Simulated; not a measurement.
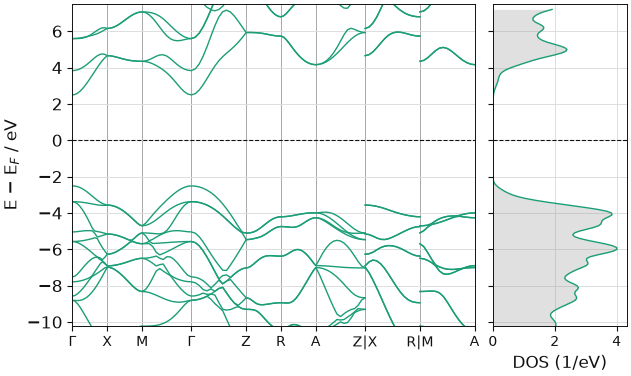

Band structure and density of states. Energies are counted from the Fermi level. The DOS curve is built from the levels of the k mesh with Gaussians 0.55 eV wide, which also blur the band edges; ripples of that width can come from the mesh.

Which system does the plot belong to?
A. rocksalt AgCl, space group Fm-3m, 2 atoms in the primitive cell (cubic a = 5.470 Å); HSE06
B. diamond-type Si, space group Fd-3m, 2 atoms in the primitive cell, relaxed with r2SCAN (cubic a = 5.444 Å); PBE
C. rutile-type SiO2, space group P4_2/mnm, 6 atoms in the cell (a = 4.233 Å, c = 2.693 Å (tetragonal axes)); LDA

Answer. C. The bands leave a gap. The gap along this path is 5.01 eV and direct: both edges lie at Γ. The top valence level at Γ is a single band, not degenerate (spin aside). The top valence band spans 2.6 eV and the lowest conduction band 3.5 eV. A primitive tetragonal lattice: the path Γ–X–M–Γ–Z–R–A–Z|X–R|M–A runs through the special points of its Brillouin zone.

Method: LDA, built-in PAW, no spin polarisation, no spin-orbit coupling, 6×6×10 k mesh, 420 eV cutoff, Fermi-Dirac smearing of 0.05 eV.

The PAW data sets were made with another functional. LDA, GGA and most meta-GGA functionals understate gaps. The cell is at −14 GPa in this functional. The usual form of SiO2 is α-quartz.

Wall times: PBE band structure (2 atoms), 1.5 s on 2 threads of Arm Neoverse N1; LDA band structure (6 atoms), 8.8 s on one thread of Intel Xeon at 2.3 GHz; HSE06 band structure (2 atoms), 54 s on one NVIDIA H100 GPU, with 2 threads of AMD EPYC 7R13 (Zen 3). Each time covers all that its run computed. The hosts were shared with other jobs. The program was a development build.
